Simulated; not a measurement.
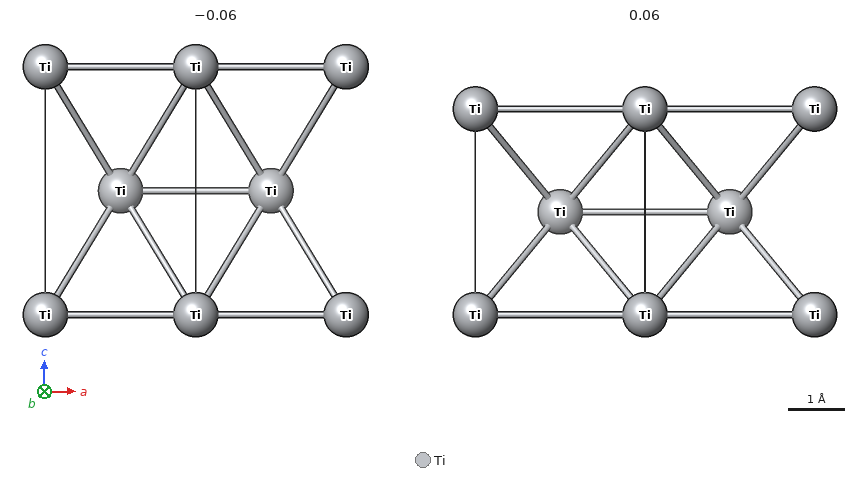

A crystal of Ti (set up in Fm-3m), under biaxial strain in the a–b plane (c relaxed, atoms fixed by symmetry), with energies (extrapolated to zero smearing) counted from the relaxed crystal, which is the row at zero; the cubic crystal is set up in a tetragonal cell with a = a(cubic)/√2 and c = a(cubic). The picture shows the first and the last member. A ball-and-stick model of the cell of the calculation, repeated 2 × 1 × 1 with one cell outlined, seen along the b axis.

Computed with an electronic-structure code: DFT PBE, scalar-relativistic, plane waves, PAW. (plane-wave cutoff 420 eV; k-point mesh 18 × 18 × 12; occupations gaussian; smearing width 0.1 eV; no spin polarisation; force threshold 0.008 eV/Å)

| strain | energy (meV/atom) | a (Å) | c (Å) |
| --- | --- | --- | --- |
| −0.06 | 33.42 | 2.733 | 4.506 |
| −0.04 | 15.53 | 2.791 | 4.372 |
| −0.02 | 4.24 | 2.849 | 4.236 |
| 0.0 | 0.00 | 2.908 | 4.112 |
| 0.02 | ? | ? | ? |
| 0.04 | 14.81 | 3.024 | 3.871 |
| 0.06 | 29.24 | 3.082 | 3.739 |

> One row is withheld. What does the calculation give there?

A parabola through three neighbouring rows (0.0, 0.04, 0.06) gives, with Lagrange weights, (0.3333)(0.00) + (1.0000)(14.81) + (−0.3333)(29.24) = 5.06 meV/atom. The calculation gives 4.16 meV/atom (a = 2.966 Å, c = 3.995 Å). The estimate is 0.90 meV/atom too high. From the first member to the last: Ti–Ti 2.733 → 3.082 Å, Ti–Ti 2.968 → 2.871 Å.

The whole series:

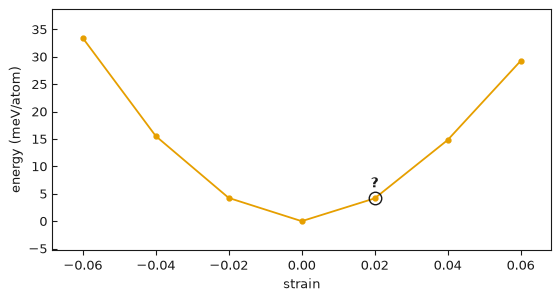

Wall time of the runs with 2 atoms in the input, where recorded: PBE single point, 7.1 s on one thread of AMD EPYC 7R43 (Zen 3); PBE cell relaxation (6 runs), 30 to 60 s each on one thread of Intel Xeon Platinum 8488C (Sapphire Rapids). Launch command: `dft run input.yaml --threads 1 --pin off --max-ram 2560MiB --backend cpu --events-out ev --progress --plain --runs-dir out`. The times give a sense of scale, and aren't a controlled comparison. The hosts were shared, and the program was a development build.
